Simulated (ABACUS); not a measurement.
**Geometry relaxation of AgCl (part 1 of 2)**

System: AgCl (Fm-3m, 2 atoms in the cell).
Method: Kohn-Sham DFT of a periodic cell, r2SCAN, SG15 ONCV 1.2 PBE, no spin polarisation (ABACUS 3.10.1).

The structure derives from an entry of the Crystallography Open Database.

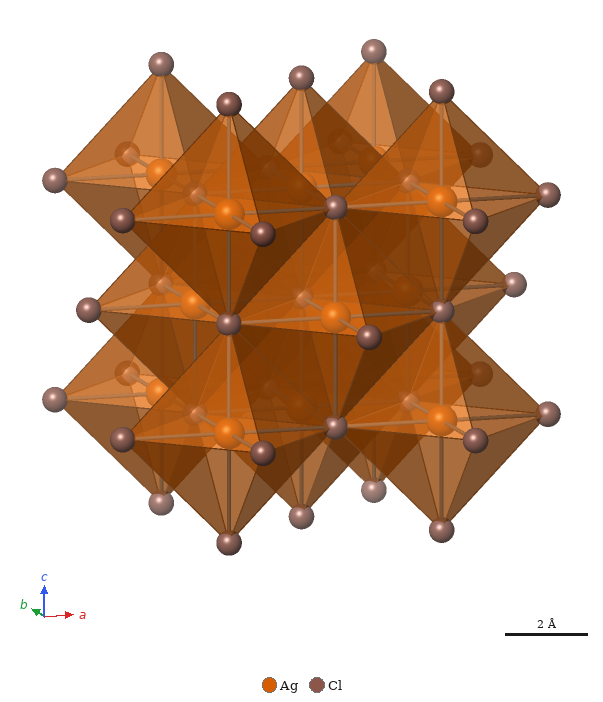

Figure 1. The structure as given in the input (polyhedral view of the cell 4 times as large as that of the calculation, set on its symmetry axes, seen slightly off an axis; polyhedra are completed across the faces of the cell).

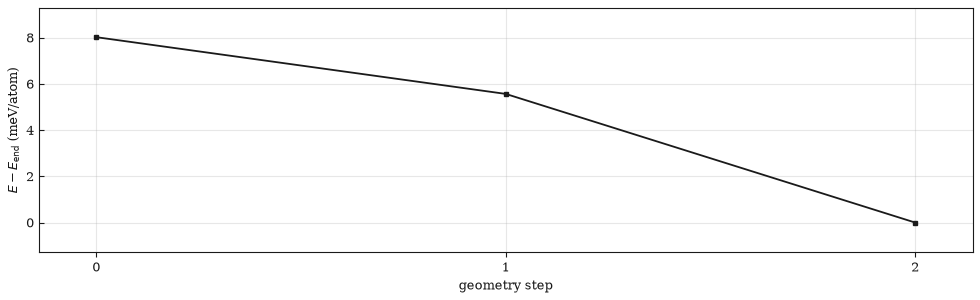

Figure 2. Progress of the relaxation, step by step (steps are counted from 0).

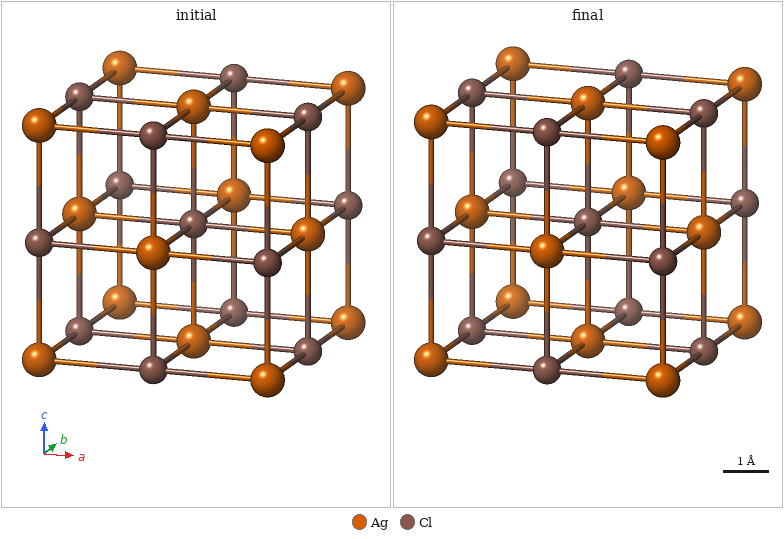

Figure 3. Before (left) and after (right) the relaxation, at one scale (ball-and-stick view of the cell 4 times as large as that of the calculation, set on its symmetry axes, seen slightly off an axis). The atoms keep their places relative to the cell (all moves are under 0.005 Å). The drawn cell changes as follows: a = b = c 5.470 → 5.551 Å (+1.5 %); the volume changes by +4.5 %. Among the contacts that change: Ag1–Cl2 2.735 → 2.776 Å. The space group stays Fm-3m (No. 225). Over 2 geometry steps the energy falls by 8.0 meV per atom. All forces vanish by symmetry, so only the cell relaxes. Pressure: 2.74 GPa at the start and 0.14 GPa at the end. (Atoms are counted from 1 in the order of the input.)

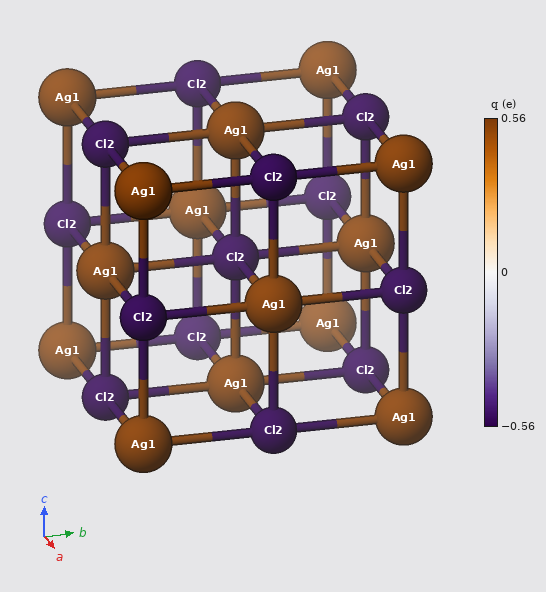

Figure 4. Mulliken charges, as the colour of each atom (ball-and-stick view of the cell 4 times as large as that of the calculation, set on its symmetry axes, seen at an oblique angle; atoms are numbered from 1 in the order of the input). By element: Ag +0.53 and Cl −0.53 e.

The input and output of the run follow.

**Input file**
```python
"""Relaxation by an ASE optimiser with ABACUS as a small file-based calculator."""
import re
import subprocess
import numpy as np
from ase.calculators.calculator import Calculator, all_changes
from ase.filters import FrechetCellFilter
from ase.io import read
from ase.optimize import BFGS
from ase.stress import full_3x3_to_voigt_6_stress
from ase.units import Bohr, GPa

atoms = read("AgCl.xyz")
atoms = atoms[(-atoms.numbers).argsort(kind="stable")]  # ABACUS lists atoms element by element
pseudo = {'Ag': 'Ag_ONCV_PBE-1.2.upf', 'Cl': 'Cl_ONCV_PBE-1.2.upf'}
orbital = {'Ag': 'Ag_confined-atom_7au_3s2p2d1f.orb', 'Cl': 'Cl_confined-atom_7au_2s2p1d.orb'}
magmoms = None
kmesh = [6, 6, 6]
params = {
    'suffix': 'AgCl',
    'calculation': 'scf',
    'basis_type': 'lcao',
    'pseudo_dir': './',
    'orbital_dir': './',
    'symmetry': 1,
    'dft_functional': 'MGGA_X_R2SCAN+MGGA_C_R2SCAN',
    'ecutwfc': 100,
    'pseudo_rcut': 10,
    'nspin': 1,
    'nbands': 17,
    'ks_solver': 'genelpa',
    'smearing_method': 'fd',
    'smearing_sigma': 0.00367493,
    'scf_thr': 1e-07,
    'scf_nmax': 100,
    'mixing_type': 'broyden',
    'mixing_beta': 0.7,
    'cal_force': 1,
    'cal_stress': 1,
    'mixing_tau': 1,
    'out_mul': 1,
}


def write_input(atoms):
    symbols = atoms.get_chemical_symbols()
    elements = list(dict.fromkeys(symbols))
    lines = ["ATOMIC_SPECIES"] + [f"{e} {atoms.get_masses()[symbols.index(e)]:.4f} {pseudo[e]}" for e in elements]
    if orbital:
        lines += ["", "NUMERICAL_ORBITAL"] + [orbital[e] for e in elements]
    lines += ["", "LATTICE_CONSTANT", f"{1 / Bohr:.10f}", "", "LATTICE_VECTORS"]
    lines += [" ".join(f"{x:.10f}" for x in v) for v in atoms.cell]
    lines += ["", "ATOMIC_POSITIONS", "Direct"]
    for e in elements:
        lines += ["", e, "0.0", str(symbols.count(e))]
        for i, p in enumerate(atoms.get_scaled_positions(wrap=False)):
            if symbols[i] == e:
                mag = "" if magmoms is None else " mag " + " ".join(str(x) for x in (magmoms[i] if isinstance(magmoms[i], list) else [magmoms[i]]))
                lines.append(" ".join(f"{x:.10f}" for x in p) + " 1 1 1" + mag)
    open("STRU", "w").write("\n".join(lines) + "\n")
    open("KPT", "w").write("K_POINTS\n0\nGamma\n%d %d %d 0 0 0\n" % tuple(kmesh))
    open("INPUT", "w").write("INPUT_PARAMETERS\n" + "".join(f"{k:<20s}{v}\n" for k, v in params.items()))


class Abacus(Calculator):
    implemented_properties = ["energy", "free_energy", "forces", "stress"]

    def calculate(self, atoms=None, properties=("energy",), system_changes=all_changes):
        super().calculate(atoms, properties, system_changes)
        write_input(self.atoms)
        subprocess.run(['mpirun', '-np', '4', 'abacus'], check=True)
        log = open("OUT.AgCl/running_scf.log").read()
        if "charge density convergence is achieved" not in log:
            raise RuntimeError("SCF not converged")
        rows = lambda title, n: np.array([l.split()[-3:] for l in log.split(title)[-1].split("\n")[2:2 + n]], float)
        energy = float(re.findall(r"FINAL_ETOT_IS (\S+)", log)[-1])
        stress = -rows("TOTAL-STRESS", 3) / 10 * GPa  # ABACUS prints kbar, compression positive
        self.results = dict(energy=energy, free_energy=energy, forces=rows("TOTAL-FORCE", len(self.atoms)), stress=full_3x3_to_voigt_6_stress(stress))


atoms.calc = Abacus()
opt = BFGS(FrechetCellFilter(atoms), logfile="opt.log", trajectory="relax.traj")
print("optimiser converged:", opt.run(fmax=0.03, steps=60))
```

**File AgCl.xyz**
```
2
Lattice="0.0000000000 2.7350000000 2.7350000000 2.7350000000 0.0000000000 2.7350000000 2.7350000000 2.7350000000 0.0000000000" Properties=species:S:1:pos:R:3 pbc="T T T"
Ag     0.0000000000      0.0000000000      0.0000000000
Cl     2.7350000000      2.7350000000      2.7350000000
```

**File INPUT**
```
INPUT_PARAMETERS
suffix              AgCl
calculation         scf
basis_type          lcao
pseudo_dir          ./
orbital_dir         ./
symmetry            1
dft_functional      MGGA_X_R2SCAN+MGGA_C_R2SCAN
ecutwfc             100
pseudo_rcut         10
nspin               1
nbands              17
ks_solver           genelpa
smearing_method     fd
smearing_sigma      0.00367493
scf_thr             1e-07
scf_nmax            100
mixing_type         broyden
mixing_beta         0.7
cal_force           1
cal_stress          1
mixing_tau          1
out_mul             1
```

**File STRU**
```
ATOMIC_SPECIES
Ag 107.8682 Ag_ONCV_PBE-1.2.upf
Cl 35.4500 Cl_ONCV_PBE-1.2.upf

NUMERICAL_ORBITAL
Ag_confined-atom_7au_3s2p2d1f.orb
Cl_confined-atom_7au_2s2p1d.orb

LATTICE_CONSTANT
1.8897261258

LATTICE_VECTORS
-0.0000000000 2.7755262557 2.7755262557
2.7755262557 -0.0000000000 2.7755262557
2.7755262557 2.7755262557 -0.0000000000

ATOMIC_POSITIONS
Direct

Ag
0.0
1
0.0000000000 0.0000000000 0.0000000000 1 1 1

Cl
0.0
1
0.5000000000 0.5000000000 0.5000000000 1 1 1
```

**File KPT**
```
K_POINTS
0
Gamma
6 6 6 0 0 0
```

Launched with:
```bash
OMP_NUM_THREADS=1 python run_abacus.py > log
```

**The program's output**
```
ABACUS v3.10.1

               Atomic-orbital Based Ab-initio Computation at UStc

 ------------------------------------------------------------------------------------

 READING GENERAL INFORMATION
                           global_out_dir = OUT.AgCl/
                           global_in_card = INPUT
                               pseudo_dir = ./
                              orbital_dir = ./
                                    DSIZE = 4
                                    GSIZE = 1

 READING UNITCELL INFORMATION
                                    ntype = 2
                  lattice constant (Bohr) = 1.88973
              lattice constant (Angstrom) = 1

 READING ATOM TYPE 1
                               atom label = Ag
                      L=0, number of zeta = 3
                      L=1, number of zeta = 2
                      L=2, number of zeta = 2
                      L=3, number of zeta = 1
             number of atom for this type = 1

 READING ATOM TYPE 2
                               atom label = Cl
                      L=0, number of zeta = 2
                      L=1, number of zeta = 2
                      L=2, number of zeta = 1
             number of atom for this type = 1

                        TOTAL ATOM NUMBER = 2
DIRECT COORDINATES
    atom                   x                   y                   z     mag                  vx                  vy                  vz
taud_Ag1            0.0000000000        0.0000000000        0.0000000000  0.0000        0.0000000000        0.0000000000        0.0000000000
taud_Cl1            0.5000000000        0.5000000000        0.5000000000  0.0000        0.0000000000        0.0000000000        0.0000000000

                          Volume (Bohr^3) = 288.578
                             Volume (A^3) = 42.7627

 Lattice vectors: (Cartesian coordinate: in unit of a_0)
                   -0            +2.77553            +2.77553
             +2.77553                  -0            +2.77553
             +2.77553            +2.77553                  -0
 Reciprocal vectors: (Cartesian coordinate: in unit of 2 pi/a_0)
            -0.180146           +0.180146           +0.180146
            +0.180146           -0.180146           +0.180146
            +0.180146           +0.180146           -0.180146
 The esolver type has been set to : ksdft_lcao

                PAO radial cut off (Bohr) = 10

 Read in pseudopotential file is Ag_ONCV_PBE-1.2.upf
                     pseudopotential type = NC
          exchange-correlation functional = PBE
                 nonlocal core correction = 0
                        valence electrons = 19
                                     lmax = 2
                           number of zeta = 0
                     number of projectors = 6
                           L of projector = 0
                           L of projector = 0
                           L of projector = 1
                           L of projector = 1
                           L of projector = 2
                           L of projector = 2
 XC functional updated to : MGGA_X_R2SCAN+MGGA_C_R2SCAN
          exchange-correlation functional = MGGA_X_R2SCAN+MGGA_C_R2SCAN
                PAO radial cut off (Bohr) = 10

 Read in pseudopotential file is Cl_ONCV_PBE-1.2.upf
                     pseudopotential type = NC
          exchange-correlation functional = PBE
                 nonlocal core correction = 0
                        valence electrons = 7
                                     lmax = 1
                           number of zeta = 0
                     number of projectors = 4
                           L of projector = 0
                           L of projector = 0
                           L of projector = 1
                           L of projector = 1
 XC functional updated to : MGGA_X_R2SCAN+MGGA_C_R2SCAN
          exchange-correlation functional = MGGA_X_R2SCAN+MGGA_C_R2SCAN
     initial pseudo atomic orbital number = 0

 SETUP THE ELECTRONS NUMBER
            electron number of element Ag = 19
      total electron number of element Ag = 19
            electron number of element Cl = 7
      total electron number of element Cl = 7
            AUTOSET number of electrons:  = 26
                           occupied bands = 13
                                   NLOCAL = 39
                                   NBANDS = 17
                                   NBANDS = 17
                                   NLOCAL = 39

%%%%%%%%%%%%%%%%%%%%%%%%%%%%%%%%%%%%%%%%%%%%%%%%%%%%%%%%%%%%%%%%%%%%%%%%%%%%%%%%%%%%%%%%%%%%%%%%%%%%%%%%%%
 Warning: the number of valence electrons in pseudopotential > 11 for Ag: [Kr] 4d10 5s1
 Pseudopotentials with additional electrons can yield (more) accurate outcomes, but may be less efficient.
 If you're confident that your chosen pseudopotential is appropriate, you can safely ignore this warning.
%%%%%%%%%%%%%%%%%%%%%%%%%%%%%%%%%%%%%%%%%%%%%%%%%%%%%%%%%%%%%%%%%%%%%%%%%%%%%%%%%%%%%%%%%%%%%%%%%%%%%%%%%%

 SETUP THE PLANE WAVE BASIS
 energy cutoff for charge/potential (unit:Ry) = 400
            fft grid for charge/potential = [ 48, 48, 48 ]
                        fft grid division = [ 4, 4, 4 ]
        big fft grid for charge/potential = [ 12, 12, 12 ]
                                     nbxx = 432
                                     nrxx = 27648

 SETUP PLANE WAVES FOR CHARGE/POTENTIAL
                    number of plane waves = 38949
                         number of sticks = 1519

 PARALLEL PW FOR CHARGE/POTENTIAL
     PROC   COLUMNS(POT)             PW
        1            379           9738
        2            381           9737
        3            380           9737
        4            379           9737
 --------------- sum -------------------
        4           1519          38949
                            number of |g| = 373
                                  max |g| = 36.0873
                                  min |g| = 0.0973578

----------- Double Check Mixing Parameters Begin ------------
mixing_type: broyden
mixing_beta: 0.7
mixing_gg0: 1
mixing_gg0_min: 0.1
mixing_ndim: 8
----------- Double Check Mixing Parameters End ------------

 LATTICE VECTORS: (CARTESIAN COORDINATE: IN UNIT OF A0)
                   -0            +2.77553            +2.77553
             +2.77553                  -0            +2.77553
             +2.77553            +2.77553                  -0
                       right hand lattice = 1
                                   NORM_A = 3.92519
                                   NORM_B = 3.92519
                                   NORM_C = 3.92519
                           ALPHA (DEGREE) = 60
                           BETA  (DEGREE) = 60
                           GAMMA (DEGREE) = 60

 The lattice vectors have been changed (STRU_SIMPLE.cif)

(for optimal symmetric configuration:)
                             BRAVAIS TYPE = 3
                     BRAVAIS LATTICE NAME = 03. Cubic F (face-centered)
                                    ibrav = 3
                                    IBRAV = 3
                                  BRAVAIS = FACE CENTERED CUBIC
                       LATTICE CONSTANT A = 5.55105
Original cell was already a primitive cell.
                        ROTATION MATRICES = 48
              PURE POINT GROUP OPERATIONS = 48
                   SPACE GROUP OPERATIONS = 48
                              POINT GROUP = O_h
               POINT GROUP IN SPACE GROUP = O_h

 SETUP K-POINTS
                                    nspin = 1
                   Input type of k points = Monkhorst-Pack(Gamma)
                                   nkstot = 216
                       right hand lattice = 1
(for reciprocal lattice: )
                             BRAVAIS TYPE = 2
                     BRAVAIS LATTICE NAME = 02. Cubic I (body-centered)
                                    ibrav = 2
                       right hand lattice = 1
(for k-lattice: )
                             BRAVAIS TYPE = 2
                     BRAVAIS LATTICE NAME = 02. Cubic I (body-centered)
                                    ibrav = 2
                       right hand lattice = 1
                        ROTATION MATRICES = 48
                               nkstot_ibz = 16
K-POINTS REDUCTION ACCORDING TO SYMMETRY
     IBZ    DIRECT_X    DIRECT_Y    DIRECT_Z  WEIGHT  ibz2bz
       1  0.00000000  0.00000000  0.00000000  0.0046       0
       2  0.16666667  0.16666667  0.16666667  0.0370       1
       3  0.33333333  0.33333333  0.33333333  0.0370       2
       4  0.50000000  0.50000000  0.50000000  0.0185       3
       5  0.16666667  0.16666667  0.00000000  0.0278       7
       6  0.33333333  0.33333333  0.16666667  0.1111       8
       7  0.50000000  0.50000000  0.33333333  0.1111       9
       8  0.50000000  0.33333333  0.33333333  0.1111      10
       9  0.33333333  0.16666667  0.16666667  0.0556      11
      10  0.33333333  0.33333333  0.00000000  0.0278      14
      11  0.50000000  0.50000000  0.16666667  0.1111      15
      12 -0.33333333  0.33333333  0.33333333  0.0556      16
      13  0.50000000  0.50000000  0.00000000  0.0139      21
      14  0.50000000  0.33333333  0.16666667  0.1111      51
      15  0.50000000  0.33333333 -0.33333333  0.1111      52
      16  0.50000000  0.33333333 -0.16666667  0.0556      58

                               nkstot now = 16
[... K-POINTS DIRECT COORDINATES: 16 rows ...]

           k-point number in this process = 16
       minimum distributed K point number = 16
[... stars of the k points ...]

[... K-POINTS CARTESIAN COORDINATES: 16 rows ...]

[... K-POINTS DIRECT COORDINATES: 16 rows ...]

 SETUP PLANE WAVES FOR WAVE FUNCTIONS
     energy cutoff for wavefunc (unit:Ry) = 100
              fft grid for wave functions = [ 48, 48, 48 ]
                    number of plane waves = 6081
                         number of sticks = 439

 PARALLEL PW FOR WAVE FUNCTIONS
     PROC   COLUMNS(POT)             PW
        1            109           1521
        2            109           1520
        3            110           1520
        4            111           1520
 --------------- sum -------------------
        4            439           6081

 SET NONLOCAL PSEUDOPOTENTIAL PROJECTORS
 SET NONLOCAL PSEUDOPOTENTIAL PROJECTORS
 max number of nonlocal projetors among all species is 6

 -------------------------------------------
 SELF-CONSISTENT
```
